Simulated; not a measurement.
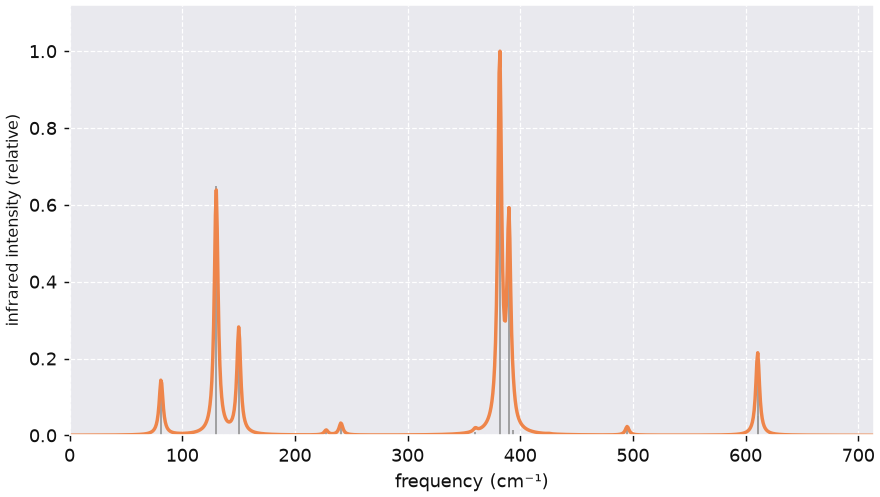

Caption: Infrared spectrum of the zone-centre phonons for AlBiO₃, space group R3c (No. 161). Lines are broadened by Lorentzians of 4.1 cm⁻¹ full width; the spectrum is scaled to its strongest line. These are zero-field (TO) frequencies; inactive modes don't show.

The strongest infrared line is at 381.8 cm⁻¹, followed by 130.2 (65 % of it), 390.0 (54 % of it) and 150.2 (28 % of it).

How it was computed, with an electronic-structure code: perturbation theory at the zone centre of a relaxed insulator, optical modes (intensities summed over a level), dielectric tensors and Born charges, a negative frequency is imaginary, spin-unpolarised plane waves. Level: PBEsol, no spin-orbit coupling.

- periodic directions: 3
- potentials: PAW
- wave cutoff: 420 eV
- k mesh: 4×4×4

The given structure:
```
Al Bi O
1.0
     2.68145    1.54814    4.42092
    -2.68145    1.54814    4.42092
     0.00000   -3.09628    4.42092
Al Bi O
2 2 6
Direct
  0.27875 0.27875 0.27875
  0.77875 0.77875 0.77875
  0.00641 0.00641 0.00641
  0.50641 0.50641 0.50641
  0.55003 0.07985 0.98846
  0.05003 0.48846 0.57985
  0.98846 0.55003 0.07985
  0.48846 0.57985 0.05003
  0.57985 0.05003 0.48846
  0.07985 0.98846 0.55003
```

Caveats: response not fully shown to be converged on the k mesh.

Cost: the PBEsol phonon run behind this took 3.6 min on 4 threads of Intel Xeon at 2.5 GHz (Skylake/Cascade Lake), with a peak memory of 1.2 GiB. Launch command: `dft run input.yaml --threads 4 --pin off --max-ram 6451MiB --backend cpu --events-out ev --progress --plain --runs-dir out`. The host was shared, so the time is rough. The program was a development build.
